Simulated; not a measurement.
## Single-point calculation of Sn

System: Sn (slab, 4 atoms in the cell).
Method: DFT PBE, scalar-relativistic, plane waves, PAW, no spin polarisation.

The structure derives from an entry of the Crystallography Open Database. It belongs to a series of runs on one base structure; here: (1 0 1) slab cut from the bulk. Figures and captions count atoms from 1; the log counts them from 0 in places.

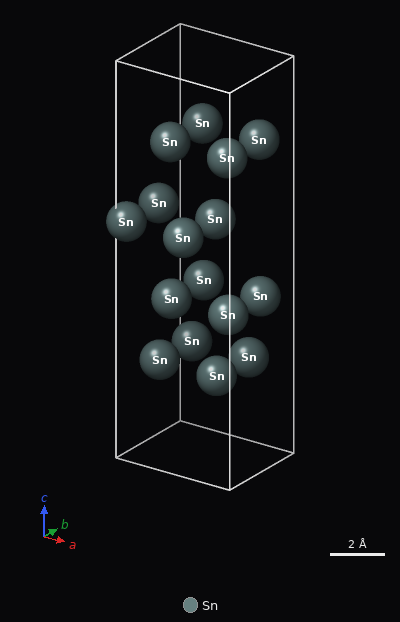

Fig. 1: The structure (spheres-only view of the 2 × 2 repeat of the cell, with the vacuum cut short, seen slightly off an axis). An atom can appear more than once, as a periodic image.

Input file
```yaml
crystal:
  lattice:
    - [3.4810851837, 0.0, 0.0]
    - [-1.7405425919, 2.8917893311, 0.0]
    - [0.0, 0.0, 23.339755074]
  atoms:
    - { symbol: Sn, position: [0.3622730338, 0.7245460676, 0.321340133] }
    - { symbol: Sn, position: [0.7245460676, 0.4490921351, 0.440446711] }
    - { symbol: Sn, position: [0.0868191013, 0.1736382027, 0.559553289] }
    - { symbol: Sn, position: [0.4490921351, 0.8981842702, 0.678659867] }
basis:
  ecutwfc: 420
kpoints:
  mp_grid: { grid: [12, 12, 1] }
hamiltonian:
  xc: pbe
scf:
  occupations: { method: gaussian, width: 0.1 }
output:
  forces: true
  stress: true
  eigenvalues: true
  write_density: true
  write_potential: true
  elf: true
  volumetric_format: npy
efield:
  axis: 3
  dipole_correction: true
  ramp_width: 0.04
```

Launched with:
```bash
dft run input.yaml --threads 1 --pin off --max-ram 2560MiB --backend cpu --events-out ev --progress --plain --runs-dir out
```

What the program printed
```
Engine: dft, x86_64-unknown-linux-gnu
Pseudopotentials: kind: paw
Pseudopotential: Sn, paw, valence charge 14, recommended cutoff 420 eV (normal), Sn.paw
Functional definition: PBE
  parameter kappa = 0.804
  parameter beta = 0.06672455060314922
  exchange = pbe_x(kappa = kappa, mu = beta*pi^2/3)
  correlation = pbe_c(beta = beta)
Crystal: 4 atoms, lattice volume = 234.951 Å³
Basis set: ecut = 420 eV, 4595 PW (Γ), exchange–correlation on 48×48×320 points (8 copies of the dense FFT grid, shifted against one another)
Bands: 34, of which v1, the nominal top of the filled ones, is band 28 counted from 1 (27 counted from 0)
Symmetry: 2 space group operations
k-points: 43 of 144 (time reversal used)
Non-local potential: Sn, projectors of the file, l = 0: 2, l = 1: 2, l = 2: 2, l = 3: 2
PAW form: soft (Blöchl's): semilocal exchange-correlation on the pseudo side does not see the compensation charge
PAW one-centre angular grid: Sn, 590 points (default); XC on 64 Gauss nodes
Initial density: superposition of atomic densities (neutral atoms: chi_scale 0, normalization atom), corrected by the library's trained network
Initial wavefunctions: pseudopotential atomic-orbital guess
Functional: x = pbe(κ = 0.804, μ = 0.2195149727645171), c = pbe(β = 0.06672455060314922)
SCF iter   1: F=—  HF=-24096.225205 eV  |F-HF|=—  |Δ(HF+E_count)|=         —  Δρ=1.04e-3  dr2=1.21e-2  ethr=1.77e-3  p=0.000 e·Å  D=9.50e-14 V/Å  ΔV_dip=-0.00 eV  dr2_dipole=4.50e-7  V_vac-E_F(+/−)=4.07/4.07 eV  ⟨swp⟩=7.5  Hψ=6431  notcnv=0
efield: sawtooth ramp at fractional position 0.9800 (placed from the atoms, in the widest stretch of the axis that holds none; the zero of the levels goes with the place), width 0.0400; the density the first Hamiltonian is built on has a dipole p = 0.000 e·Å; the dipole correction subtracts the counter field D = 9.50e-14 V/Å, which shifts the + side's vacuum level by -0.00 eV against the − side's; the planar-averaged density in the ramp window peaks in size at 4.4e-5 e/Å³
preconditioner: auto → LDOS  [metal: Δε(μ)=0.068 eV  Ē_g=18.877 eV  σ=0.100 eV  W_gap=0.33  n_scr=26 (ndim 8)  ℏωp=18.1 eV  f_vac=0.473  D(μ)=2.20/eV (n_scr^D=8)  β→1.0]
SCF iter   2: F=—  HF=-24096.223071 eV  |F-HF|=—  |Δ(HF+E_count)|=   2.13e-3  Δρ=7.06e-4  dr2=9.75e-4  ethr=2.16e-5  p=0.000 e·Å  D=4.13e-5 V/Å  ΔV_dip=-0.00 eV  dr2_dipole=7.28e-7  V_vac-E_F(+/−)=4.03/4.03 eV  ⟨swp⟩=2.2  Hψ=3071  notcnv=0  defer=13
SCF iter   3: F=—  HF=-24096.222737 eV  |F-HF|=—  |Δ(HF+E_count)|=   3.34e-4  Δρ=2.66e-4  dr2=1.51e-4  ethr=1.74e-6  p=-0.000 e·Å  D=-3.37e-7 V/Å  ΔV_dip=0.00 eV  dr2_dipole=1.47e-8  V_vac-E_F(+/−)=4.02/4.02 eV  ⟨swp⟩=2.0  Hψ=2639  notcnv=0  defer=13
SCF iter   4: F=—  HF=-24096.222659 eV  |F-HF|=—  |Δ(HF+E_count)|=   7.82e-5  Δρ=4.49e-5  dr2=7.19e-6  ethr=2.70e-7  p=-0.000 e·Å  D=-1.29e-7 V/Å  ΔV_dip=0.00 eV  dr2_dipole=2.19e-10  V_vac-E_F(+/−)=4.02/4.02 eV  ⟨swp⟩=2.0  Hψ=2614  notcnv=0  defer=13
SCF iter   5: F=—  HF=-24096.222631 eV  |F-HF|=—  |Δ(HF+E_count)|=   2.79e-5  Δρ=2.07e-5  dr2=2.29e-6  ethr=1.28e-8  p=-0.000 e·Å  D=-2.02e-6 V/Å  ΔV_dip=0.00 eV  dr2_dipole=8.36e-10  V_vac-E_F(+/−)=4.02/4.02 eV  ⟨swp⟩=2.0  Hψ=2626  notcnv=0  defer=13
iter 6 met the thresholds in force, and the SCF goes on: an eigenvalue changes by 16.98 meV, over its tolerance of 10.00 meV (output.eigenvalues, Limitations)
SCF iter   6: F=-24096.222631 eV  HF=-24096.222631 eV  |F-HF|=2.88e-8  |Δ(HF+E_count)|=   4.81e-7  Δρ=5.66e-6  dr2=7.24e-8  ethr=1.79e-10  p=-0.000 e·Å  D=-5.97e-7 V/Å  ΔV_dip=0.00 eV  dr2_dipole=1.88e-10  V_vac-E_F(+/−)=4.02/4.02 eV  ⟨swp⟩=14.9  Hψ=13277  notcnv=0
SCF iter   7: F=-24096.222631 eV  HF=-24096.222631 eV  |F-HF|=3.46e-9  |Δ(HF+E_count)|=   5.38e-8  Δρ=1.05e-6  dr2=2.65e-9  ethr=1.29e-10  p=0.000 e·Å  D=4.22e-8 V/Å  ΔV_dip=-0.00 eV  dr2_dipole=2.84e-12  V_vac-E_F(+/−)=4.02/4.02 eV  ⟨swp⟩=8.2  Hψ=10516  notcnv=0
SCF 1 converged in 7 iterations: F = -24096.222631 eV  dr2 = 2.65e-9
  greatest PAW one-centre occupation: 0.991 electrons in one spin orbital (limit 2), on the Sn atom at site 2 (counted from 0), in its partial waves of l = 2
```

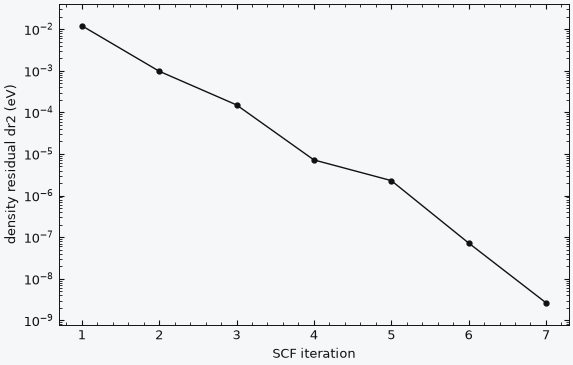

Fig. 2: Convergence of the self-consistent field: density residual dr2 against the SCF iteration. The residual falls at every step.

```
WARN: The output density's exchange-correlation potential varies sharply where the density is thin. Do not read a vacuum level from v_tot or v_xc, or from such a field of the output density. On a cell that repeats whose density bears no net charge and no dipole along the vacuum's axis use v_es (v_loc + v_h of the components); under efield.dipole_correction with no amplitude use v_es + v_field, which holds any external_charges[].barrier, or the levels of the report's work_function block, which leave it out; under a non-zero efield.amplitude the vacuum is tilted and has no level; on a cell that repeats and bears such a dipole with no correction it is tilted too, and efield.dipole_correction with no amplitude gives each side of its ramp a level where efield: is served; in a cell that repeats whose density bears a net charge (total_charge, or a fill off its count) it is curved and has none; of a slab under crystal.periodic whose density bears no net charge use v_es, which has a level on each side, short of where the two are joined; of another it falls or rises all the way out and has none; of a slab beside external_charges read slab_vacuum_level instead, which it has where they leave it neutral. The grid or the basis barely resolves most such structure, and the values can differ between equally converged runs; as a rule a tighter scf.convergence.dr2_threshold does not remove it. Where the density itself ripples (under the LDA too) a higher basis.ecutwfc lessens it. The files hold the spikes' plane waves up to the density's cutoff. Files: v_tot_of_output_density and the like, and their columns of v_z.tsv (output.write_potential); v_xc_of_output_density and the like, and their columns of v_comp_z.tsv (output.write_potential_components). Measured: with its Gaussian average of σ = 0.25 Å subtracted twice, the exchange-correlation potential is over 0.1 eV at 3 of the grid points where the equally averaged density (valence and model cores) is under 1e-3 e/Å³, and 0.108 eV at the most among them, at an averaged density of 1.5e-8 e/Å³. See output.write_potential in the manual, Limitations
SCF converged after 7 iterations
an eigenvalue changed by more than its tolerance at an iteration that met the thresholds in force, so the SCF went on 1 time: the last check found none over its tolerance
Free energy (F): -24096.222631 eV
Harris-Foulkes:  -24096.222631 eV  (|F-HF|=3.46e-9)
Internal energy: -24096.211734 eV  (E = F + TS)
E sigma→0 (E₀):  -24096.217182 eV
Entropy (-TS):   -0.010897 eV (-2.724 meV/atom)
Fermi energy:    2.899682 eV
Dipole field:    D = 0.000002 V/Å  (p = 0.000003 e·Å, saw-weighted, corrected)
Work function:   Φ+ = 4.0176 eV   Φ− = 4.0176 eV
Levels:          The Fermi level and band energies are counted from a zero that moves with the ramp; work functions are not
--- Per-component energies (eV) ---
  E_band       = -766.612355
  E_kinetic    = 740.424511
  E_local      = -34730.467380  (includes V_loc(G=0)·N_el)
  E_nonlocal   = -131.323712
  E_hartree    = 17572.988350
  E_xc         = -1530.060179
  E_vxc        = -382.923243  (∫ρ·V_xc dr)
  E_paw        = -16537.287510  (= ΣΔE_a)
  E_vpaw       = -1408.298514  (= ΣTr[D̂ρ^β])
  E_aug_tail   = -0.000002  (compensation charges beyond the density's cutoff)
  E_efield     = 0.000000  (sawtooth field / dipole correction)
  E_vefield    = 0.000000  (∫n·V_field dr)
  E_ewald      = 10519.514188
  E_smearing   = -0.010897  (= −TS)
  E_closure    = 0.000000  (closes the sum)
  Σ components = -24096.222631   (vs F -24096.222631, Δ=0.00e0)
--- Forces (eV/Å), atoms counted from 1 ---
  atom   1  Sn    -0.00000000     0.02062571     0.12657259
  atom   2  Sn    -0.00000000     0.00097977    -0.19230088
  atom   3  Sn     0.00000000    -0.00097945     0.19230047
  atom   4  Sn     0.00000000    -0.02062561    -0.12657241
  max |Σ_I F_I| component: 4.29e-7 eV/Å
--- Stress (GPa, compression-positive) ---
       -0.945873      -0.000000       0.000000
       -0.000000      -0.840010      -0.119131
        0.000000      -0.119132      -0.355360
  P = ⅓ Tr σ = -0.7137 GPa (-7.137 kbar)
--- Band table (eV; the first three rows and the last of 43) ---
  k-point 0: bands = ["-18.6400", "-18.6383", "-18.6367", "-18.6322", "-18.6283", "-18.6246", "-18.6222", "-18.6206", "-18.6023", "-18.6007", "-18.5921", "-18.5910", "-18.5772", "-18.5646", "-18.5441", "-18.5419", "-18.5281", "-18.5261", "-18.5031", "-18.4898", "-7.7578", "-7.0206", "-5.8430", "-4.4973", "-0.6841", "1.4321", "3.9780", "6.1104", "6.6326", "7.8710", "8.0577", "8.2394", "8.8114", "9.0878"]
  k-point 1: bands = ["-18.6370", "-18.6337", "-18.6270", "-18.6248", "-18.6239", "-18.6191", "-18.6154", "-18.6114", "-18.6050", "-18.6018", "-18.5931", "-18.5902", "-18.5776", "-18.5654", "-18.5504", "-18.5442", "-18.5286", "-18.5279", "-18.5077", "-18.4898", "-7.6287", "-6.8921", "-5.7167", "-4.3764", "-0.5516", "1.5546", "4.0887", "6.2238", "6.7532", "7.7206", "7.8486", "7.9585", "8.1722", "8.3405"]
  k-point 2: bands = ["-18.6354", "-18.6314", "-18.6188", "-18.6153", "-18.6119", "-18.6049", "-18.6001", "-18.5984", "-18.5927", "-18.5904", "-18.5874", "-18.5851", "-18.5731", "-18.5641", "-18.5624", "-18.5503", "-18.5321", "-18.5299", "-18.5181", "-18.4899", "-7.2414", "-6.5069", "-5.3385", "-4.0143", "-0.1600", "1.9141", "4.3946", "5.5763", "6.1608", "6.5540", "6.7932", "7.0730", "7.1348", "7.5105"]
  k-point 42: bands = ["-18.6451", "-18.6442", "-18.6138", "-18.6119", "-18.6068", "-18.6039", "-18.6002", "-18.5815", "-18.5814", "-18.5710", "-18.5602", "-18.5521", "-18.5453", "-18.5348", "-18.5313", "-18.5271", "-18.5154", "-18.5021", "-18.4942", "-18.4903", "-4.6075", "-3.9378", "-2.9649", "-2.1280", "0.7345", "0.7578", "1.4617", "1.8007", "2.2166", "2.9735", "3.2515", "3.8572", "4.2097", "4.8994"]
```

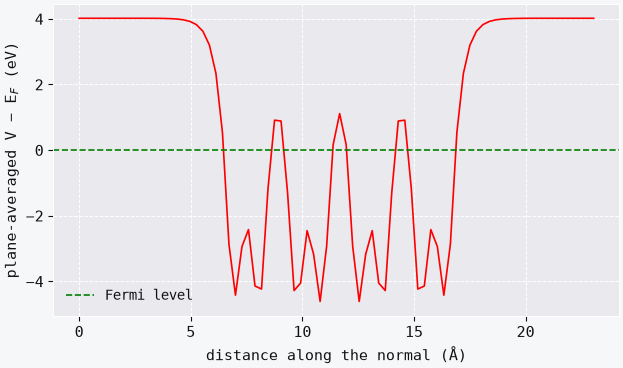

Fig. 3: Plane average of the electrostatic potential energy of an electron across the cell, from the Fermi level. The vacuum level lies 4.02 eV above the Fermi level.

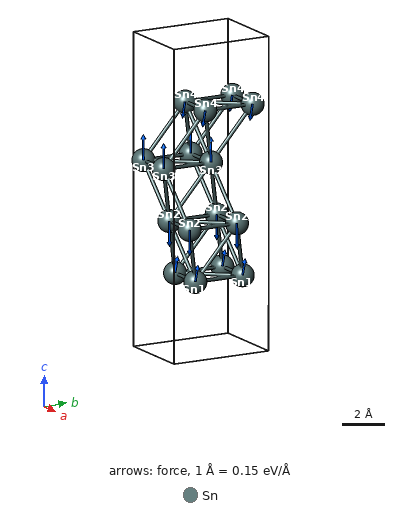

Fig. 4: Forces on the atoms as blue arrows (ball-and-stick view of the 2 × 2 repeat of the cell, with the vacuum cut short, seen slightly off an axis; atoms are numbered from 1 in the order of the input). The largest act on Sn2, Sn3 (0.19 eV/Å); Sn1, Sn4 (0.13 eV/Å). The geometry is not a stationary point of this energy.

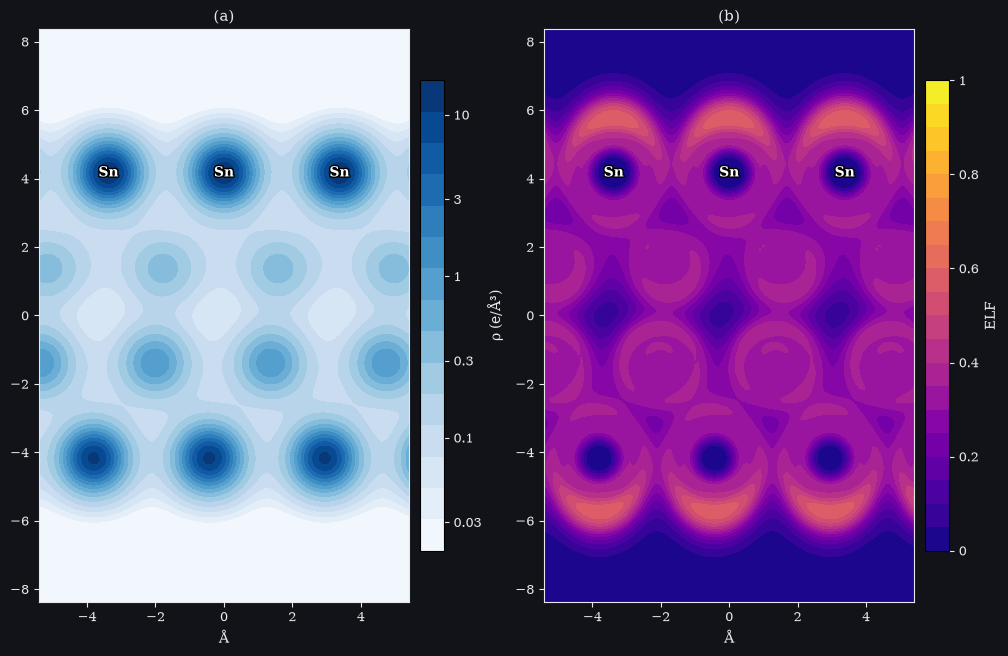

Fig. 5: (a) valence electron density; (b) ELF on the (100) plane of the calculation cell, a cut from vacuum to vacuum. Sn–Sn (3.38 Å): the density is about 0.14 e/Å³ at the midpoint; the ELF is about 0.35 at the midpoint (nearly free electrons, as in a simple metal). The density dies away to nearly zero in the vacuum. Core electrons are frozen (PAW), so the fields are smoothed inside the atomic spheres.

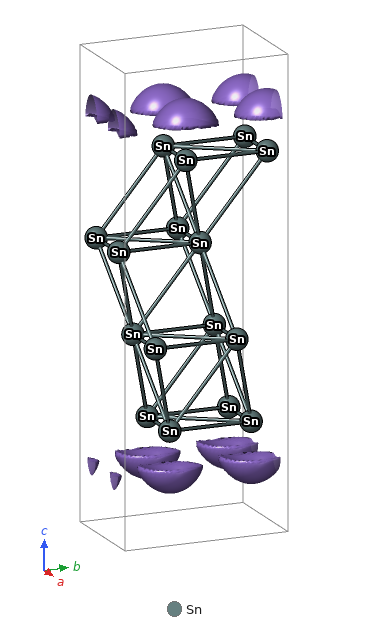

Fig. 6: Isosurface of the electron localisation function at 0.5 (purple), seen slightly off an axis. Only the valence region is drawn (cores and ρ < 0.01 e/Å³ removed). Sticks mark near contacts. Values along the shortest contacts: Sn–Sn (3.38 Å): the ELF is about 0.30 at the midpoint; no localised pair between them. Sn–Sn (3.48 Å): the ELF is about 0.25 at the midpoint (no localised pair between them).

Results in brief

```json
{"quantity": "outcome", "value": "converged"}
{"quantity": "electrons treated", "value": "56"}
{"quantity": "free energy", "value": "−24096.2226 eV"}
{"quantity": "work function, top face", "value": "4.02 eV"}
{"quantity": "work function, bottom face", "value": "4.02 eV"}
{"quantity": "Fermi energy", "value": "2.900 eV"}
{"quantity": "gap on the k-point mesh", "value": "none (metallic)"}
{"quantity": "work function (upper face)", "value": "4.02 eV"}
{"quantity": "largest force (length of the vector)", "value": "0.192 eV/Å"}
{"quantity": "hardware", "value": "1 thread of Intel Xeon (Sapphire Rapids), 192 GiB of memory available, shared host"}
{"quantity": "wall time", "value": "41 s"}
{"quantity": "peak memory", "value": "0.57 GiB"}
```

Notes

The program warns: the exchange-correlation potential is rough where the density is thin.
